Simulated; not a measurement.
ZnIn₂S₄ (slab)

Input

```
crystal:
  lattice:
    - [3.8818067784, 0.0, 0.0]
    - [-1.9409033892, 3.3617432827, 0.0]
    - [0.0, 0.0, 69.134577676]
  atoms:
    - { symbol: S, position: [0.0, 0.0, 0.342005219] }
    - { symbol: In, position: [0.6666666667, 0.3333333333, 0.358472798] }
    - { symbol: S, position: [0.6666666667, 0.3333333333, 0.3936092821] }
    - { symbol: In, position: [0.3333333333, 0.6666666667, 0.4162690533] }
    - { symbol: S, position: [0.0, 0.0, 0.4341983687] }
    - { symbol: Zn, position: [0.0, 0.0, 0.4722223837] }
    - { symbol: S, position: [0.3333333333, 0.6666666667, 0.4786580679] }
    - { symbol: S, position: [0.0, 0.0, 0.5206636975] }
    - { symbol: In, position: [0.3333333333, 0.6666666667, 0.5366086152] }
    - { symbol: S, position: [0.3333333333, 0.6666666667, 0.5717472546] }
    - { symbol: In, position: [0.6666666667, 0.3333333333, 0.5942798975] }
    - { symbol: S, position: [0.0, 0.0, 0.612268593] }
    - { symbol: Zn, position: [0.0, 0.0, 0.650512502] }
    - { symbol: S, position: [0.6666666667, 0.3333333333, 0.6569887258] }
  periodic: [true, true, false]
basis:
  ecutwfc: 420
kpoints:
  mp_grid: { grid: [12, 12, 1] }
  band_path:
    path:
      - [0.0, 0.0, 0.0]
      - [0.05, 0.0, 0.0]
      - [0.1, 0.0, 0.0]
      - [0.15, 0.0, 0.0]
      - [0.2, 0.0, 0.0]
      - [0.25, 0.0, 0.0]
      - [0.3, 0.0, 0.0]
      - [0.35, 0.0, 0.0]
      - [0.4, 0.0, 0.0]
      - [0.45, 0.0, 0.0]
      - [0.5, 0.0, 0.0]
      - [0.4833333333, 0.0333333333, 0.0]
      - [0.4666666667, 0.0666666667, 0.0]
      - [0.45, 0.1, 0.0]
      - [0.4333333333, 0.1333333333, 0.0]
      - [0.4166666667, 0.1666666667, 0.0]
      - [0.4, 0.2, 0.0]
      - [0.3833333333, 0.2333333333, 0.0]
      - [0.3666666667, 0.2666666667, 0.0]
      - [0.35, 0.3, 0.0]
      - [0.3333333333, 0.3333333333, 0.0]
      - [0.3, 0.3, 0.0]
      - [0.2666666667, 0.2666666667, 0.0]
      - [0.2333333333, 0.2333333333, 0.0]
      - [0.2, 0.2, 0.0]
      - [0.1666666667, 0.1666666667, 0.0]
      - [0.1333333333, 0.1333333333, 0.0]
      - [0.1, 0.1, 0.0]
      - [0.0666666667, 0.0666666667, 0.0]
      - [0.0333333333, 0.0333333333, 0.0]
      - [0.0, 0.08333333, 0.0]
    npoints: 1
hamiltonian:
  xc: pbe
  dispersion: d3bj
scf:
  occupations: { method: gaussian, width: 0.1 }
  n_extra_bands: 12
output:
  eigenvalues: true
  write_density: true
  write_potential: true
  elf: true
  volumetric_format: npy
magnetization:
  noncollinear: true
  spin_orbit: true
```

Command:

```sh
dft run input.yaml --threads 4 --pin off --max-ram 10240MiB --backend cpu --events-out ev --progress --plain --runs-dir out
```

All numbers below come from an electronic-structure code, DFT PBE+D3(BJ), spin-orbit coupling, plane waves, PAW.

What can the converged valence pseudo-density and electron localisation function tell about the bonding?

Zn–S (2.28 Å): the density is about 0.56 e/Å³ at the midpoint; the ELF peaks at about 0.90 in the valence shell of S, 0.8 Å from its nucleus, and is about 0.55 at the midpoint.
In–S (2.43 Å): ρ is about 0.52 e/Å³ halfway; the ELF peaks at about 0.85 in the valence shell of S, 0.9 Å from its nucleus, and is about 0.45 at the midpoint.
In–S (2.50 Å): ρ at the midpoint is about 0.47 e/Å³; the ELF peaks at about 0.85 in the valence shell of S, 0.8 Å from its nucleus, and is about 0.45 at the midpoint.
In–S (2.56 Å): the density is about 0.42 e/Å³ at the midpoint; the ELF peaks at about 0.90 in the valence shell of S, 0.8 Å from its nucleus, and is about 0.45 at the midpoint.

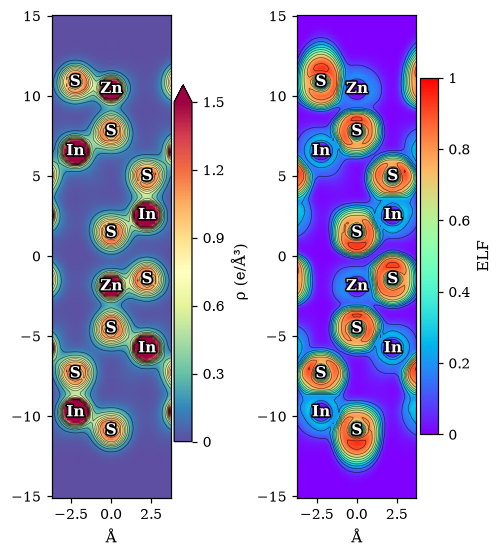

Computed valence pseudo-density and electron localisation function on the (110) plane of the calculation cell, a cut from vacuum to vacuum, in this order. 

In a PAW calculation such maps are meaningful between the atoms, not at the nuclei.

Run time: the run behind this (14 atoms in its input) needed 35 min (wall time) on 4 threads of Intel Xeon at 2.5 GHz (Skylake/Cascade Lake), with a peak memory of 9.7 GiB. The host was shared, so the time is rough. The program was a development build.
